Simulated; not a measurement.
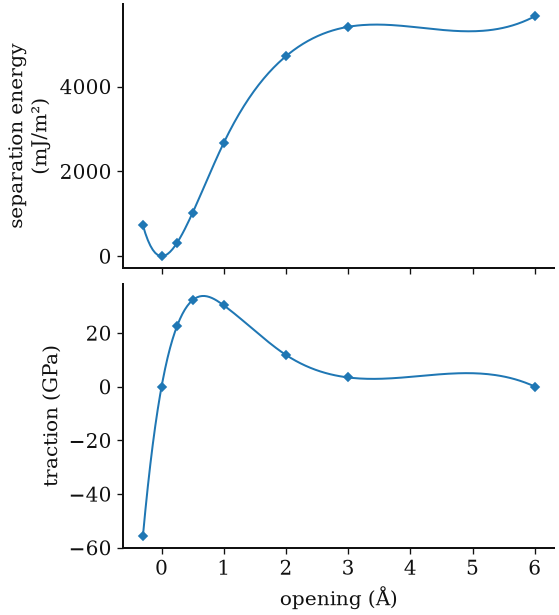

Separation energy and traction against opening for AlRu, space group Pm-3m (No. 221).

The energy rises on both sides of the starting structure, which is therefore the lowest of these points. The separation energy is 725.8 mJ/m² at opening −0.30 Å and 5655.3 mJ/m² at 6.00 Å; the lowest computed point is at opening 0.00 Å (0.0 mJ/m²). The traction goes from −55.59 GPa at opening −0.30 Å to 0.07 GPa at 6.00 Å, not monotonically, with a high of 32.29 GPa at 0.50 Å. The greatest sampled traction is 32.3 GPa. The opening at greatest traction is 0.5 Å.

Computed with an electronic-structure code: rigid opening of a crystal across a plane by lengthening cell vector c along the normal, one cut a cell, unrelaxed, by plane-wave density functional theory with PAW datasets, free energies less that of the undisturbed cell; scalar-relativistic. Level: PBE, no spin polarisation.

- wave cutoff: 420 eV
- k mesh: 20×20×7
- occupations: Gaussian
- smearing width: 0.15 eV
- k shift: (0, 0, 0) (mesh steps)
- start: relaxed
- height of the cut: 0 (fraction of cell vector c)

The given structure:
```xyz
6
Lattice="0.0000 -3.0041 0.0000 0.0000 0.0000 -3.0041 9.0123 0.0000 0.0000" Properties=species:S:1:pos:R:3 pbc="T T T"
Al    2.2529    0.0000    0.0000
Al    5.2570    0.0000    0.0000
Al    8.2611    0.0000    0.0000
Ru    0.7509   -1.5020   -1.5020
Ru    3.7550   -1.5020   -1.5020
Ru    6.7590   -1.5020   -1.5020
```

Cost: 8 of the runs behind this (PBE single point; inputs of 6 atoms) took 18 to 51 s of wall time each (median 29 s), on 2 threads of Arm Neoverse V2. Launch command: `dft run input.yaml --threads 2 --pin off --max-ram 5120MiB --backend cpu --events-out ev --progress --plain --runs-dir out`. The hosts were shared, and the program was a development build.
